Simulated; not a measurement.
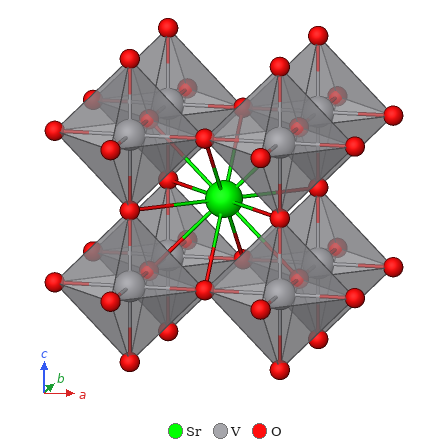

System: SrVO₃, space group Pm-3m (No. 221). The picture shows the conventional cell.

Starting cell:
```yaml
crystal:
  lattice:
    - [3.85886, 0.00000, 0.00000]
    - [0.00000, 3.85886, 0.00000]
    - [0.00000, 0.00000, 3.85886]
  atoms:
    - { symbol: Sr, position: [0.50000, 0.50000, 0.50000] }
    - { symbol: V, position: [0.00000, 0.00000, 0.00000] }
    - { symbol: O, position: [0.50000, 0.00000, 0.00000] }
    - { symbol: O, position: [0.00000, 0.50000, 0.00000] }
    - { symbol: O, position: [0.00000, 0.00000, 0.50000] }
```

One of the inputs:
```
crystal:
  lattice:
    - [3.8970711064, 0.0, 0.0]
    - [0.0, 3.8970711064, 0.0]
    - [0.0, 0.0, 3.8970711064]
  atoms:
    - { symbol: Sr, position: [0.5, 0.5, 0.5] }
    - { symbol: V, position: [0.0, 0.0, 0.0], spin: 0.29 }
    - { symbol: O, position: [0.5, 0.0, 0.0] }
    - { symbol: O, position: [0.0, 0.5, 0.0] }
    - { symbol: O, position: [0.0, 0.0, 0.5] }
basis:
  ecutwfc: 420
kpoints:
  mp_grid: { grid: [10, 10, 10] }
hamiltonian:
  xc: pbe
scf:
  occupations: { method: gaussian, width: 0.1 }
output:
  forces: true
  stress: true
  eigenvalues: true
  populations: true
magnetization:
  spin_polarized: true
```

Launched with:
```bash
dft run input.yaml --threads 2 --pin off --max-ram 5120MiB --backend cpu --events-out ev --progress --plain --runs-dir out
```

Method: third-order Birch-Murnaghan fit to density functional energies at scaled volumes of the given relaxed cell, shape and atoms relaxed at each volume (as far as symmetry leaves them free); energies count from the fitted minimum; plane waves with PAW datasets, Γ-centred k mesh. Level: PBE, collinear spin.

wave cutoff 420 eV; k mesh 10×10×10; occupations Gaussian; smearing width 0.1 eV.

Predict the energy above the minimum and pressure against volume. The volume takes the values 10.803, 11.148, 11.492, 11.837, 12.182 Å³/atom.

A third-order Birch–Murnaghan fit gives V0 = 11.49 Å³/atom, B0 = 179 GPa and B′ = 4.6. The energy above the minimum is 26.1 meV/atom at volume 10.803 Å³/atom and 20.7 meV/atom at 12.182 Å³/atom; the lowest computed point is at volume 11.492 Å³/atom (0.0 meV/atom). The pressure falls from 12.80 GPa at volume 10.803 Å³/atom to −9.19 GPa at 12.182 Å³/atom, and changes sign near 11.49 Å³/atom. The solid is metallic at every point.

```json
{"volume (Å³/atom)": "10.803", "energy above the minimum (meV/atom)": "26.1", "pressure (GPa)": "12.80"}
{"volume (Å³/atom)": "11.148", "energy above the minimum (meV/atom)": "6.2", "pressure (GPa)": "5.88"}
{"volume (Å³/atom)": "11.492", "energy above the minimum (meV/atom)": "0.0", "pressure (GPa)": "0.01"}
{"volume (Å³/atom)": "11.837", "energy above the minimum (meV/atom)": "5.5", "pressure (GPa)": "-4.97"}
{"volume (Å³/atom)": "12.182", "energy above the minimum (meV/atom)": "20.7", "pressure (GPa)": "-9.19"}
```

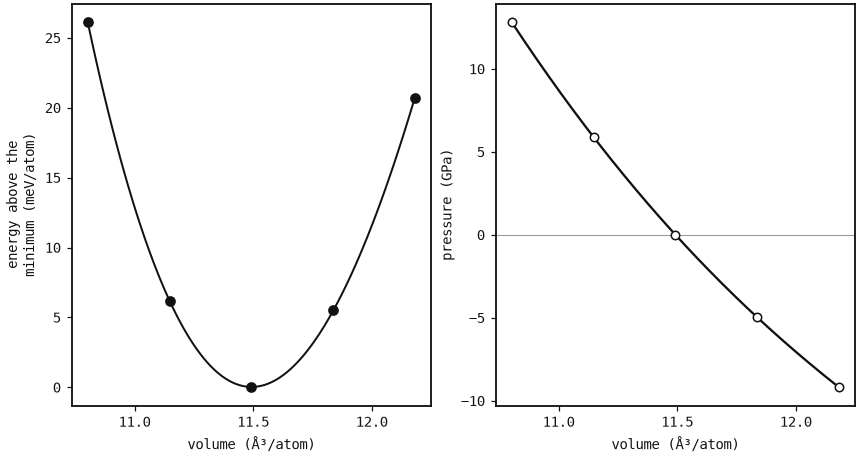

Caveats: another magnetic order may lie lower.

Timing: 4 of the runs behind this (PBE single point; inputs of 5 atoms) took 2.6 to 2.9 s of wall time each, on 2 threads of AMD EPYC 9R45 (Zen 5). The hosts were shared with other jobs. The program was a development build.
